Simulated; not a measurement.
The coordinates of a crystal:

```yaml
crystal:
  lattice:
    - [4.78390, 0.00000, 0.00000]
    - [-2.39195, 4.14298, 0.00000]
    - [0.00000, 0.00000, 6.57000]
  atoms:
    - { symbol: Ta, position: [0.50000, 0.00000, 0.00000] }
    - { symbol: Ta, position: [0.50000, 0.50000, 0.66667] }
    - { symbol: Ta, position: [0.00000, 0.50000, 0.33333] }
    - { symbol: Si, position: [0.15897, 0.31794, 0.00000] }
    - { symbol: Si, position: [0.84103, 0.15897, 0.66667] }
    - { symbol: Si, position: [0.68206, 0.84103, 0.33333] }
    - { symbol: Si, position: [0.84103, 0.68206, 0.00000] }
    - { symbol: Si, position: [0.15897, 0.84103, 0.66667] }
    - { symbol: Si, position: [0.31794, 0.15897, 0.33333] }
```

> Characterise the structure given above.

It has the composition TaSi2. The symmetry is that of P6_422 (No. 181), on a primitive hexagonal lattice. One cell contains 3 Ta, 6 Si, 9 atoms in all. Counting atoms within bonding range gives coordination numbers of Ta 10 and Si 8. Some metal-metal contacts may not be counted.

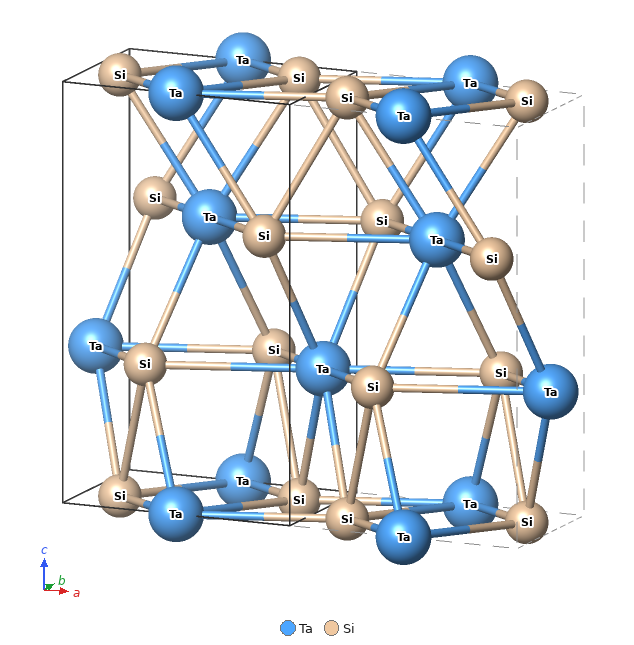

An orthographic ball-and-stick view of the structure, slightly off an axis. Shown are 2×1×1 repeats of the conventional unit cell, one of them outlined in solid lines. Colours: tantalum blue, silicon light orange.

The model was built from a structure based on an entry of the Crystallography Open Database. Earlier steps of the study may have refined or changed the cell and positions. It was run through an electronic-structure code as a DFT input.

Cost: a run of the PBE single point behind this (9 atoms in its input) needed 3.7 s (wall time) on 2 threads of AMD EPYC 7R43 (Zen 3), with a peak memory of 0.44 GiB. Launch command: `dft run input.yaml --threads 2 --pin off --max-ram 5120MiB --backend cpu --events-out ev --progress --plain --runs-dir out`. The host was shared, so the time is rough. The program was a development build.
